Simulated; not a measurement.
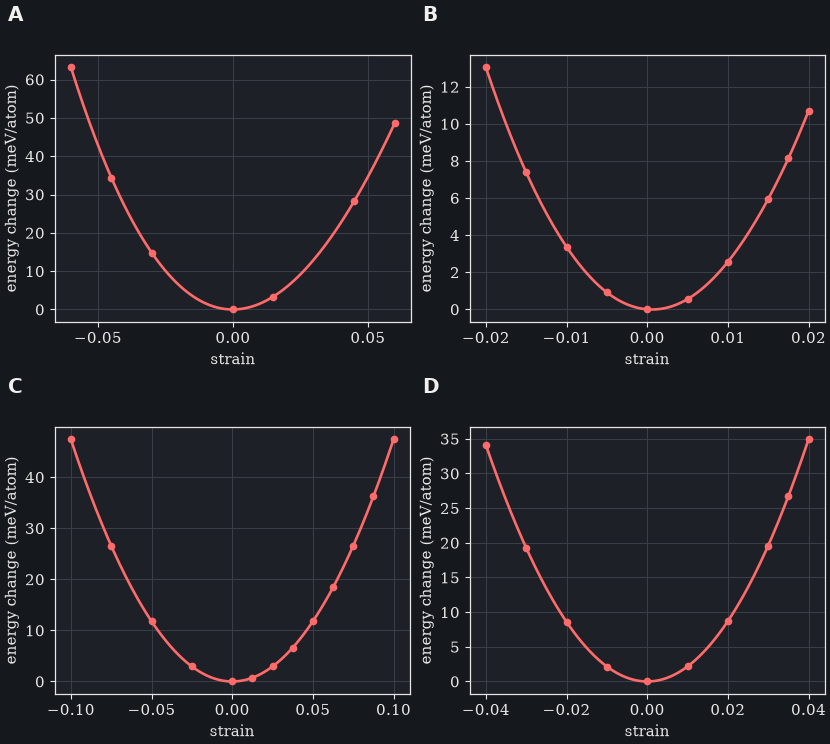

Each panel shows the energy change against strain for one of these solids: AlGaN₂, P-4m2 (No. 115), 10.9 Å³/atom, strain pattern [1, 1, 0, 0, 0, 0]; PtSe₂, P-3m1 (No. 164), 19.9 Å³/atom, strain pattern [1, 0, 0, 0, 0, 0]; Si, P6_3/mmc (No. 194), 20.1 Å³/atom, strain pattern [1, -1, 0, 0, 0, 0]; TiO₂, P4_2/mnm (No. 136), 10.3 Å³/atom, strain pattern [0, 0, 0, 1, 0, 0].

Method: homogeneous strain of a crystal along one Voigt pattern with engineering shear, fractional coordinates fixed, by plane-wave density functional theory with PAW datasets, free energies less that of the undisturbed cell, pressure positive in compression; scalar-relativistic. Level: PBEsol, no spin polarisation.

Question: Match the panels to the solids.

Answer: A is PtSe₂ (energy change from 0.00 meV/atom to 63.19 meV/atom); B is AlGaN₂ (energy change from 0.00 meV/atom to 13.05 meV/atom); C is TiO₂ (energy change from 0.00 meV/atom to 47.41 meV/atom); D is Si (energy change from 0.00 meV/atom to 34.93 meV/atom).

For AlGaN₂, limits of the calculation: reference crystal is not relaxed.

For Si, limits of the calculation: gap closes along the scan on a mesh chosen for the insulator; narrow smearing for a metal; reference crystal is not relaxed.

Timing: 36 of the runs behind this (PBEsol single point; inputs of 3 to 6 atoms) took 4 to 33 s of wall time each (median 9.6 s), on one thread of various AMD EPYC, Arm Neoverse and Intel Xeon processors. Launch command: `dft run input.yaml --threads 1 --pin off --max-ram 2560MiB --backend cpu --events-out ev --progress --plain --runs-dir out`. The hosts were shared with other jobs. The program was a development build.
